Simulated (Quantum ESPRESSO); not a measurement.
Relaxation of cell and atoms, with input and output: HfTe2 (part 3 of 3)

Continued. System: HfTe2 (P-3m1, 3 atoms in the cell). Method: Kohn-Sham DFT of a periodic cell, PBEsol, PseudoDojo 0.4.1 SR PBEsol standard, no spin polarisation (Quantum ESPRESSO 7.5); cutoff 1088.45 eV, 8×8×4 k-mesh, fermi-dirac of 0.05 eV. The structure derives from a Materials Project entry.

Geometry of the input (Å; fractional positions):
```
3.9924  0.0000  0.0000
-1.9962  3.4575  0.0000
0.0000  0.0000  7.0324
Hf 0.0000  0.0000  0.0000
Te 0.6667  0.3333  0.7527
Te 0.3333  0.6667  0.2473
```

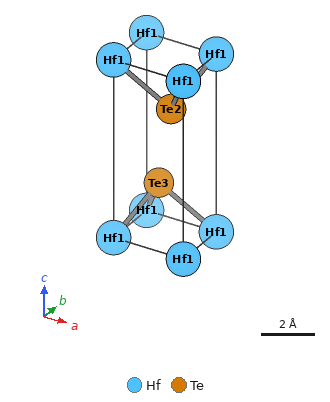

**Figure 1.** The structure (ball-and-stick view of the cell of the calculation, seen slightly off an axis; atoms are numbered from 1 in the order of the input).

Output, continued
```
   -51.9764 -25.7204 -25.7204 -25.7203 -25.7203 -25.7033 -25.7021 -25.7021
   -25.7019 -25.7019 -25.7018 -20.5773 -20.5608 -20.5608  -1.7425  -0.1124
     5.1735   8.6823   8.6823  11.0345  11.3191  11.3191  11.4783  11.7616
    11.7616  14.6133  14.6133  15.1330  15.3097  18.2118  18.2118

          k =-0.0000-0.0000 0.1515 (  7091 PWs)   bands (ev):

   -51.9764 -25.7230 -25.7230 -25.7177 -25.7177 -25.7031 -25.7026 -25.7026
   -25.7020 -25.7014 -25.7014 -20.5774 -20.5608 -20.5608  -1.5795  -0.4229
     5.8046   8.7272   8.7272   9.4860  11.1454  11.1454  11.7448  11.7448
    12.0867  14.9438  14.9438  15.3314  16.3136  18.3173  18.3173

          k = 0.0000 0.0000-0.3031 (  7056 PWs)   bands (ev):

   -51.9764 -25.7240 -25.7240 -25.7166 -25.7166 -25.7029 -25.7029 -25.7026
   -25.7025 -25.7012 -25.7012 -20.5774 -20.5608 -20.5608  -1.2650  -0.8689
     6.9549   7.9523   8.7758   8.7758  10.9843  10.9843  11.7265  11.7265
    12.2309  15.3101  15.3101  15.6196  17.2681  18.2808  18.2808

          k = 0.0000 0.1482-0.0000 (  7070 PWs)   bands (ev):

   -51.9761 -25.7221 -25.7217 -25.7191 -25.7185 -25.7029 -25.7024 -25.7018
   -25.7018 -25.7013 -25.7011 -20.5748 -20.5729 -20.5637  -1.5697  -0.0703
     5.4008   8.2899   8.7291   9.7839  10.5847  10.8312  11.4452  12.1831
    12.3921  14.3694  14.6569  16.1625  16.3743  17.9031  18.8374

          k = 0.0000 0.1482 0.1515 (  7051 PWs)   bands (ev):

   -51.9761 -25.7235 -25.7213 -25.7187 -25.7177 -25.7029 -25.7024 -25.7023
   -25.7017 -25.7013 -25.7007 -20.5748 -20.5729 -20.5637  -1.4153  -0.3470
     5.9505   8.2535   8.7094   9.3765   9.9903  10.6291  11.6600  12.4376
    12.7974  14.4382  14.4601  16.1975  16.6813  17.7846  18.6048

          k = 0.0000 0.1482-0.3031 (  7032 PWs)   bands (ev):

   -51.9761 -25.7235 -25.7232 -25.7180 -25.7165 -25.7032 -25.7024 -25.7023
   -25.7019 -25.7010 -25.7007 -20.5748 -20.5729 -20.5637  -1.0968  -0.7812
     7.0937   7.4549   8.8030   9.0860   9.6163  10.3964  11.6853  12.3799
    13.0446  14.3351  14.9843  16.3967  17.2965  17.5967  18.6268

          k = 0.0000 0.2963-0.0000 (  7056 PWs)   bands (ev):

   -51.9753 -25.7236 -25.7226 -25.7189 -25.7164 -25.7036 -25.7023 -25.7009
   -25.7006 -25.6998 -25.6996 -20.6068 -20.5705 -20.5636  -1.0953   0.0303
     6.0289   7.4818   8.0095   8.7886   9.8683   9.9295  11.1389  12.6632
    12.8336  15.0602  15.0683  16.2587  16.9347  18.0171  18.9478

          k = 0.0000 0.2963 0.1515 (  7047 PWs)   bands (ev):

   -51.9753 -25.7227 -25.7198 -25.7198 -25.7191 -25.7033 -25.7028 -25.7009
   -25.7008 -25.6997 -25.6993 -20.6068 -20.5705 -20.5636  -0.9879  -0.1280
     6.1770   7.4773   7.8996   8.6574  10.0981  10.1142  11.0501  12.9754
    13.4185  14.3566  14.4830  15.2154  16.1728  18.6084  19.7477

          k = 0.0000 0.2963-0.3031 (  7040 PWs)   bands (ev):

   -51.9753 -25.7221 -25.7217 -25.7208 -25.7168 -25.7036 -25.7026 -25.7008
   -25.7007 -25.6995 -25.6995 -20.6068 -20.5705 -20.5636  -0.6694  -0.5263
     6.7807   7.0457   8.3729   8.7221   9.1891   9.9567  11.2049  13.0192
    13.3153  14.2721  14.6331  15.6732  16.4479  18.3796  19.2431

          k = 0.0000 0.4445-0.0000 (  7030 PWs)   bands (ev):

   -51.9746 -25.7242 -25.7233 -25.7194 -25.7149 -25.7043 -25.7026 -25.6998
   -25.6991 -25.6982 -25.6981 -20.6389 -20.5774 -20.5539  -0.4774   0.1051
     6.0601   7.0009   7.4217   8.7318   8.8447   9.4938  10.8787  13.1890
    13.3302  14.4867  15.5538  16.0750  16.6351  17.5193  18.3168

          k = 0.0000 0.4445 0.1515 (  7039 PWs)   bands (ev):

   -51.9746 -25.7233 -25.7210 -25.7203 -25.7171 -25.7040 -25.7031 -25.6996
   -25.6992 -25.6981 -25.6980 -20.6389 -20.5774 -20.5539  -0.4943   0.1481
     5.7870   6.6038   7.8581   8.5129   9.7008   9.8534  10.6735  13.2262
    13.4958  14.2422  14.8750  15.1709  15.4211  18.3880  19.1692

          k = 0.0000 0.4445-0.3031 (  7034 PWs)   bands (ev):

   -51.9746 -25.7249 -25.7205 -25.7190 -25.7176 -25.7040 -25.7034 -25.6993
   -25.6990 -25.6983 -25.6980 -20.6389 -20.5774 -20.5539  -0.3512  -0.0282
     5.9102   6.4580   8.2237   8.4654   9.2919   9.9394  10.7309  13.3080
    13.3343  14.5946  14.7921  15.0737  15.4166  17.3286  20.0118

          k =-0.0000-0.5927 0.0000 (  7052 PWs)   bands (ev):

   -51.9743 -25.7242 -25.7235 -25.7198 -25.7144 -25.7046 -25.7028 -25.6993
   -25.6984 -25.6975 -25.6974 -20.6521 -20.5803 -20.5498  -0.0447   0.0156
     5.4823   7.2083   7.9190   7.9980   8.6669   9.4006  10.7752  13.4120
    13.4943  14.0974  15.5712  15.7440  17.0932  17.6158  17.7763

          k =-0.0000-0.5927 0.1515 (  7026 PWs)   bands (ev):

   -51.9743 -25.7254 -25.7222 -25.7188 -25.7157 -25.7044 -25.7031 -25.6990
   -25.6983 -25.6976 -25.6974 -20.6521 -20.5803 -20.5499  -0.1763   0.1725
     5.4391   6.6278   7.9477   8.4704   8.8970   9.7149  10.7311  13.4103
    13.4900  14.0114  15.0957  15.4728  16.1330  17.5720  18.5343

          k =-0.0000-0.5927-0.3031 (  7016 PWs)   bands (ev):

   -51.9743 -25.7263 -25.7193 -25.7185 -25.7181 -25.7040 -25.7037 -25.6987
   -25.6980 -25.6979 -25.6974 -20.6521 -20.5803 -20.5499  -0.2357   0.2581
     5.3845   6.3346   7.9943   8.3411   9.6821   9.9760  10.4893  13.4072
    13.5159  14.4192  14.6242  14.6514  15.7650  16.7186  19.5715

          k = 0.1283 0.2222-0.0000 (  7063 PWs)   bands (ev):

   -51.9756 -25.7236 -25.7219 -25.7184 -25.7175 -25.7027 -25.7025 -25.7018
   -25.7010 -25.7004 -25.6998 -20.5956 -20.5710 -20.5656  -1.2452   0.0022
     5.8339   7.8158   8.4786   8.7216   9.5572  10.3863  11.5205  12.5102
    12.7709  14.2728  15.1700  17.0124  17.4343  18.0103  18.2053

          k = 0.1283 0.2222 0.1515 (  7054 PWs)   bands (ev):

   -51.9756 -25.7234 -25.7213 -25.7198 -25.7169 -25.7030 -25.7023 -25.7016
   -25.7012 -25.7006 -25.6995 -20.5956 -20.5710 -20.5657  -1.1023  -0.2257
     6.2276   7.7763   8.2775   8.8436   9.5545   9.9035  11.7643  12.3261
    13.1638  14.3112  14.7626  16.6085  17.3418  18.0414  18.2663

          k = 0.1283 0.2222-0.3031 (  7058 PWs)   bands (ev):

   -51.9756 -25.7226 -25.7217 -25.7202 -25.7168 -25.7032 -25.7021 -25.7016
   -25.7014 -25.7005 -25.6994 -20.5956 -20.5710 -20.5657  -0.7883  -0.6192
     6.9789   7.1875   8.4554   9.0353   9.2412   9.5107  11.9252  12.3635
    13.6526  14.1251  14.1677  16.8744  17.3876  17.9691  18.1006

          k = 0.1283 0.3704-0.0000 (  7029 PWs)   bands (ev):

   -51.9748 -25.7245 -25.7220 -25.7187 -25.7163 -25.7034 -25.7020 -25.7011
   -25.6998 -25.6991 -25.6982 -20.6245 -20.5806 -20.5566  -0.6918   0.0992
     6.5337   6.9318   7.4506   8.4811   8.8605   9.5227  11.5959  12.7755
    13.3623  14.3311  15.4819  16.2430  17.4233  17.5620  18.4676

          k = 0.1283 0.3704 0.1515 (  7043 PWs)   bands (ev):

   -51.9748 -25.7233 -25.7211 -25.7191 -25.7181 -25.7030 -25.7027 -25.7008
   -25.6998 -25.6992 -25.6980 -20.6245 -20.5806 -20.5566  -0.6254   0.0203
     6.2644   6.8419   7.8591   8.3967   9.1026   9.7435  11.3656  12.9276
    13.5863  13.9980  14.8477  15.7020  16.7430  17.9540  19.3062

          k = 0.1283 0.3704-0.3031 (  7054 PWs)   bands (ev):

   -51.9748 -25.7234 -25.7214 -25.7195 -25.7174 -25.7033 -25.7024 -25.7006
   -25.7001 -25.6990 -25.6980 -20.6244 -20.5806 -20.5567  -0.3877  -0.2594
     6.4542   6.6236   8.3905   8.4786   9.0255   9.1725  11.6127  12.5866
    13.3791  14.2293  14.8179  16.1970  16.6068  17.9955  18.9997

          k = 0.1283 0.5186-0.0000 (  7022 PWs)   bands (ev):

   -51.9743 -25.7240 -25.7226 -25.7196 -25.7156 -25.7039 -25.7021 -25.6998
   -25.6988 -25.6982 -25.6975 -20.6446 -20.5878 -20.5499  -0.1443   0.1122
     5.7702   7.1398   7.6343   8.2403   8.4486   8.7954  11.6588  13.1993
    13.4556  14.2022  14.7995  16.2285  16.9130  17.5438  18.9442

          k = 0.1283 0.5186 0.1515 (  7024 PWs)   bands (ev):

   -51.9743 -25.7245 -25.7213 -25.7193 -25.7168 -25.7036 -25.7026 -25.6995
   -25.6987 -25.6982 -25.6975 -20.6446 -20.5878 -20.5500  -0.2220   0.2173
     5.6500   6.6211   7.9476   8.2358   8.8049   9.2212  11.3543  13.2711
    13.4629  14.2821  14.3795  16.1633  16.4159  17.4251  18.4447

          k = 0.1283 0.5186-0.3031 (  7018 PWs)   bands (ev):

   -51.9743 -25.7257 -25.7204 -25.7190 -25.7171 -25.7033 -25.7030 -25.6991
   -25.6987 -25.6982 -25.6975 -20.6446 -20.5878 -20.5500  -0.1864   0.1791
     5.6904   6.4231   8.0153   8.2083   9.0295   9.3442  11.2069  13.0496
    13.4660  14.2840  15.1036  15.4429  16.3249  17.2044  18.9300

          k = 0.2566 0.4445-0.0000 (  7014 PWs)   bands (ev):

   -51.9743 -25.7240 -25.7208 -25.7191 -25.7177 -25.7023 -25.7018 -25.7000
   -25.6998 -25.6989 -25.6976 -20.6340 -20.5984 -20.5500  -0.1961   0.1610
     6.2829   7.0102   7.2764   7.8557   8.3053   8.9896  12.2137  13.0371
    13.4253  14.1078  14.8403  15.3182  18.0465  18.7571  18.7842

          k = 0.2566 0.4445 0.1515 (  7034 PWs)   bands (ev):

   -51.9743 -25.7245 -25.7212 -25.7188 -25.7174 -25.7023 -25.7016 -25.7001
   -25.6999 -25.6986 -25.6975 -20.6340 -20.5984 -20.5500  -0.1572   0.1217
     6.2217   6.6486   7.6163   8.0830   8.3464   8.9809  12.0556  12.6637
    13.4514  14.1409  15.1817  16.1422  16.9554  18.1072  18.8451

          k = 0.2566 0.4445-0.3031 (  7036 PWs)   bands (ev):

   -51.9743 -25.7249 -25.7210 -25.7196 -25.7166 -25.7023 -25.7014 -25.7004
   -25.6999 -25.6983 -25.6975 -20.6340 -20.5984 -20.5501  -0.1015   0.0656
     6.1538   6.4939   7.8240   8.0049   8.7845   8.8375  12.0634  12.1542
    13.4673  14.3060  15.4509  16.5685  17.2908  17.4525  18.1969

          k = 0.2566 0.5927-0.0000 (  7034 PWs)   bands (ev):

   -51.9741 -25.7223 -25.7214 -25.7196 -25.7183 -25.7022 -25.7007 -25.7000
   -25.6996 -25.6984 -25.6982 -20.6345 -20.6092 -20.5473   0.1054   0.1278
     5.9691   6.9530   7.1822   8.0804   8.2182   8.5832  12.3371  13.1665
    13.3804  14.2836  14.2896  14.9703  18.0868  18.9961  19.2621

          k = 0.2566 0.5927 0.1515 (  7012 PWs)   bands (ev):

   -51.9741 -25.7244 -25.7211 -25.7194 -25.7170 -25.7020 -25.7010 -25.6999
   -25.6993 -25.6985 -25.6980 -20.6345 -20.6092 -20.5473   0.0548   0.1812
     6.0354   6.7388   7.1481   8.0800   8.4194   8.6640  12.1489  12.9296
    13.1129  14.4555  14.8973  15.7996  17.4629  17.8785  19.0389

          k = 0.2566 0.5927-0.3031 (  7024 PWs)   bands (ev):

   -51.9741 -25.7256 -25.7207 -25.7202 -25.7158 -25.7016 -25.7015 -25.6997
   -25.6992 -25.6985 -25.6979 -20.6345 -20.6092 -20.5474   0.0306   0.2082
     6.1021   6.5776   7.2519   7.6991   8.6485   8.9713  11.8772  12.7705
    12.8932  14.8237  15.9237  16.2555  16.7737  17.8390  17.9069

          k = 0.0000 0.1482-0.1515 (  7051 PWs)   bands (ev):

   -51.9761 -25.7236 -25.7215 -25.7197 -25.7164 -25.7031 -25.7025 -25.7018
   -25.7018 -25.7012 -25.7010 -20.5748 -20.5729 -20.5637  -1.4095  -0.3577
     5.9786   8.1944   8.8272   9.5493   9.9221  10.3482  11.6575  12.3530
    12.6349  14.1471  15.1927  16.3557  17.0618  18.0688  18.6068

          k = 0.0000 0.2963-0.1515 (  7047 PWs)   bands (ev):

   -51.9753 -25.7235 -25.7232 -25.7194 -25.7154 -25.7038 -25.7022 -25.7010
   -25.7003 -25.7000 -25.6996 -20.6068 -20.5706 -20.5636  -0.9345  -0.2133
     6.4413   7.4303   8.1653   8.8858   9.2156   9.7003  11.2517  12.6121
    12.8805  14.9787  15.2301  16.5921  17.3941  18.0394  18.3264

          k = 0.0000 0.4445-0.1515 (  7039 PWs)   bands (ev):

   -51.9746 -25.7254 -25.7230 -25.7184 -25.7150 -25.7043 -25.7028 -25.6995
   -25.6987 -25.6985 -25.6981 -20.6389 -20.5774 -20.5539  -0.2980  -0.1067
     6.1673   6.7725   8.0188   8.3773   8.6505   9.6096  10.9217  13.0797
    13.2443  14.9521  15.2109  16.3988  16.4133  17.0440  18.4139

          k =-0.1283 0.3704-0.1515 (  7043 PWs)   bands (ev):

   -51.9748 -25.7244 -25.7226 -25.7184 -25.7162 -25.7036 -25.7019 -25.7008
   -25.7001 -25.6990 -25.6981 -20.6244 -20.5806 -20.5566  -0.5528  -0.0819
     6.6191   6.8485   7.7961   8.5089   8.8250   9.1944  11.8207  12.3260
    13.4391  14.3347  15.6321  16.5242  17.0575  17.6772  18.3887

          k =-0.1283 0.5186-0.1515 (  7024 PWs)   bands (ev):

   -51.9743 -25.7253 -25.7223 -25.7182 -25.7162 -25.7038 -25.7023 -25.6995
   -25.6986 -25.6983 -25.6975 -20.6446 -20.5878 -20.5500  -0.0590   0.0244
     5.8155   6.7320   7.9403   8.2909   8.5175   8.9024  11.6065  12.9639
    13.4601  14.2959  14.9772  16.4564  16.6077  17.6601  17.8238

     the Fermi energy is    10.7342 ev

!    total energy              =    -531.66014456 Ry
     estimated scf accuracy    <          6.2E-13 Ry
     smearing contrib. (-TS)   =      -0.00060993 Ry
     internal energy E=F+TS    =    -531.65953463 Ry

     The total energy is F=E-TS. E is the sum of the following terms:
     one-electron contribution =    -215.18921226 Ry
     hartree contribution      =     123.00668466 Ry
     xc contribution           =    -125.88866952 Ry
     ewald contribution        =    -313.58833750 Ry

     convergence has been achieved in  11 iterations

     Forces acting on atoms (cartesian axes, Ry/au):

     atom    1 type  1   force =     0.00000000    0.00000000    0.00000000
     atom    2 type  2   force =    -0.00000000    0.00000000   -0.00001624
     atom    3 type  2   force =     0.00000000    0.00000000    0.00001624

     Total force =     0.000023     Total SCF correction =     0.000006
     SCF correction compared to forces is large: reduce conv_thr to get better values

     Computing stress (Cartesian axis) and pressure

          total   stress  (Ry/bohr**3)                   (kbar)     P=       -0.14
  -0.00000075  -0.00000000   0.00000000           -0.11       -0.00        0.00
  -0.00000000  -0.00000075   0.00000000           -0.00       -0.11        0.00
   0.00000000   0.00000000  -0.00000131            0.00        0.00       -0.19

=------------------------------------------------------------------------------=
   JOB DONE.
=------------------------------------------------------------------------------=
```

Key numbers

| quantity | value |
| --- | --- |
| outcome | converged |
| space group (tolerance 0.01 Å) | P-3m1 (164) |
| electrons treated | 44 |
| free energy | −7233.6048 eV |
| Fermi energy | 10.734 eV |
| gap on the k-point mesh | none (metallic) |
| pressure | −0.01 GPa |
| final volume | 86.29 Å³ |
| largest force (length of the vector) at the end | under 0.001 eV/Å |
| final cell | a = 3.889 Å, b = 3.889 Å, c = 6.587 Å, α = 90.00°, β = 90.00°, γ = 120.00° |
| hardware | 1 thread of Arm Neoverse V2, 24 GiB of memory available, shared host |
| wall time | 30 min |
| peak memory | 0.27 GiB |

Notes

Notes on the run: SCF correction compared to forces is large. Spin–orbit coupling is left out, which matters for Hf.
